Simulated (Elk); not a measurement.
# A series of single points on PdRh

System: PdRh (R-3m, 2 atoms in the cell).
Method: Kohn-Sham DFT of a periodic cell, PBEsol, APW+lo converged, no spin polarisation (Elk 11.2.3 (patched build)).

The 6 runs differ only in the geometry, by an even scaling of the cell at fixed fractional positions. The structure derives from a Materials Project entry.

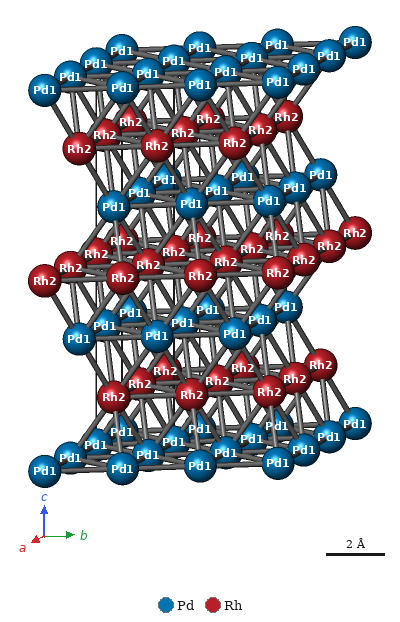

Figure 1. The structure of run 4 (ball-and-stick view of the cell 3 times as large as that of the calculation, set on its symmetry axes, repeated 3 × 3 × 1, seen slightly off an axis; atoms are numbered from 1 in the order of the input). An atom can appear more than once, as a periodic image.

## Input of run 4
```
tasks
  0

xctype
  22

rgkmax
  10.0

gmaxvr
  20.0

lmaxapw
  10

lmaxo
  10

nrmtscf
  1.5

nxlo
  2

lorbcnd
  .true.

nempty
  8

epspot
  1e-06

epsengy
  1e-05

maxscl
  120

stype
  3

swidth
  0.001837466

tforce
  .true.

sppath
  './'

avec
  2.62359958913 1.51473592907 8.55104238555
  -2.62359958913 1.51473592907 8.55104238555
  0.00000000000 -3.02947185814 8.55104238555

atoms
  2
  'Pd.in'
  1
  0.0000000000 0.0000000000 0.0000000000   0.000 0.000 0.000
  'Rh.in'
  1
  0.5000000000 0.5000000000 0.5000000000   0.000 0.000 0.000

ngridk
  11 11 11
```

Command:
```bash
OMP_NUM_THREADS=2 elk
```

Run 2 differs from it as follows:
```diff
-  2.62359958913 1.51473592907 8.55104238555
-  -2.62359958913 1.51473592907 8.55104238555
-  0.00000000000 -3.02947185814 8.55104238555
+  2.57111345626 1.48443304609 8.37997544817
+  -2.57111345626 1.48443304609 8.37997544817
+  0.00000000000 -2.96886609236 8.37997544817
```

## Results, with one run withheld

| run | volume per atom (Å³) | free energy per atom, from the lowest run given (meV) |
| --- | --- | --- |
| 1 | 13.922 | 0.00 |
| 2 | 14.218 | ? |
| 3 | 14.515 | 12.16 |
| 4 | 15.107 | 55.39 |
| 5 | 15.403 | 86.27 |
| 6 | 15.699 | 122.14 |

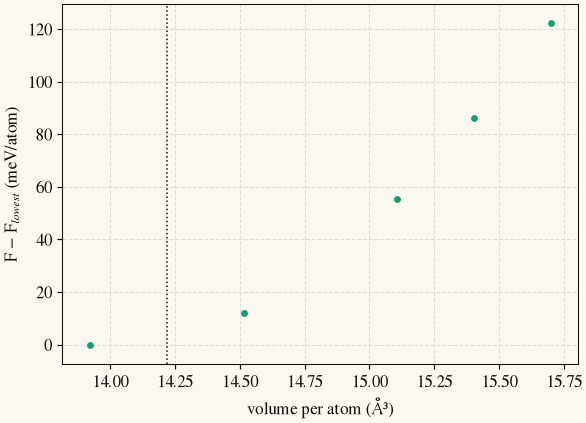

Figure 2. Free energy per atom of the runs given; the dotted line marks run 2.

Fit the runs given and predict run 2.

A cubic polynomial in V^(−2/3) (the Birch–Murnaghan form), fitted to the 5 runs given, misses them by at most 0.02 meV per atom. With x = V^(−2/3) − 0.16510 Å⁻², it reads F = 37.801 − 10939 x + 7.5489e+05 x² + 3.6752e+06 x³ (meV per atom). At run 2 it gives 1.61 meV per atom, and the run itself gives 1.66. The fit has its minimum at 14.019 Å³ per atom, where V d²F/dV² gives 250 GPa. Cell shape and fractional positions are held, so this is the stiffness under even scaling; the relaxed bulk modulus wasn't computed.

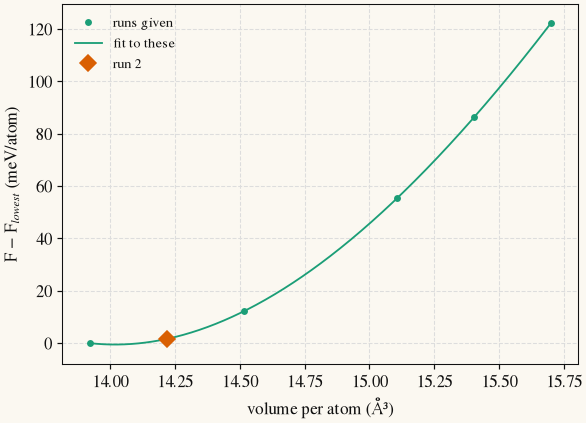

Figure 3. The fit and the withheld run.

## End of the output (run 2)
```
[...]

Charges :
 core                        :    56.00000000
 valence                     :    35.00000000
 interstitial                :    2.621517938
 muffin-tins (core leakage)
  species : 1 (Pd)
   atom 1                    :    44.77067334     ( -0.2316569272E-05)
  species : 2 (Rh)
   atom 1                    :    43.60780873     ( -0.1080486761E-05)
 total in muffin-tins        :    88.37848206
 total calculated charge     :    91.00001995
 total charge                :    91.00000000
 error                       :   0.1994624009E-04

┌──────────────────────────────┐
│ Self-consistent loop stopped │
└──────────────────────────────┘

Wrote STATE.OUT

Warning : forces can be off the total's slope at a low rgkmax or by a GGA

Forces :
 species :    1 (Pd)
  atom :    1
   Hellmann-Feynman          :     0.00000000    0.00000000    0.00000000
   IBS                       :     0.00000000    0.00000000   -0.00000000
   total force               :     0.00000000    0.00000000    0.00000000
   total magnitude           :     0.00000000
 species :    2 (Rh)
  atom :    1
   Hellmann-Feynman          :     0.00000000    0.00000000   -0.00000000
   IBS                       :     0.00000000   -0.00000000    0.00000000
   total force               :     0.00000000   -0.00000000    0.00000000
   total magnitude           :     0.00000000
```

The program warns: forces can be off the total's slope: 2 to 8 per cent in diamond at rgkmax 7 and under, 4e-4 Ha/bohr in iron by PBE: check them with a larger rgkmax.

Cost: 6 timed runs behind this (PBEsol equation of state; inputs of 2 atoms) took 2.6 to 3 min of wall time each (median 2.9 min), on 2 threads of Arm Neoverse V2. The hosts were shared, so the times are rough.
